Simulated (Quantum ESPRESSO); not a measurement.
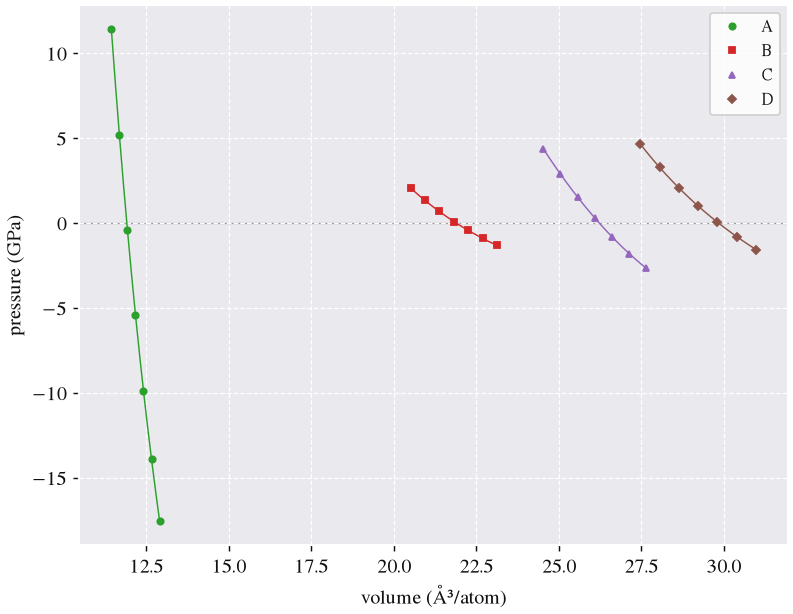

Plotted: pressure against volume, with one curve for each compound, for InTe, NaCl, PbS and ZrN (all in space group Fm-3m (No. 225)). The labels are replaced by letters.

How it was computed, with Quantum ESPRESSO 7.5: plane-wave DFT, no spin polarisation; energies at scaled volumes of the given cell, shape and fractions fixed, counted from the fit's minimum, third-order Birch-Murnaghan fit. Level: PBE with D3(BJ).

```
       setting                             value
   occupations                       Fermi–Dirac
smearing width                           0.05 eV
    potentials  PseudoDojo 0.4.1 SR PBE standard
```

Q: Which letter stands for which compound?

A: A: ZrN; B: NaCl; C: PbS; D: InTe.

Limits of the calculation: spin-orbit coupling left out, heavy elements (PbS).

Cost: 4 timed runs behind this (PBE+D3(BJ) equation of state; inputs of 2 atoms) took 2.6 to 5.2 min of wall time each, on one thread of Arm Neoverse V1 or Arm Neoverse V2. Launch command: `OMP_NUM_THREADS=1 pw.x -in pw.in > pw.out`. The hosts were shared with other jobs.
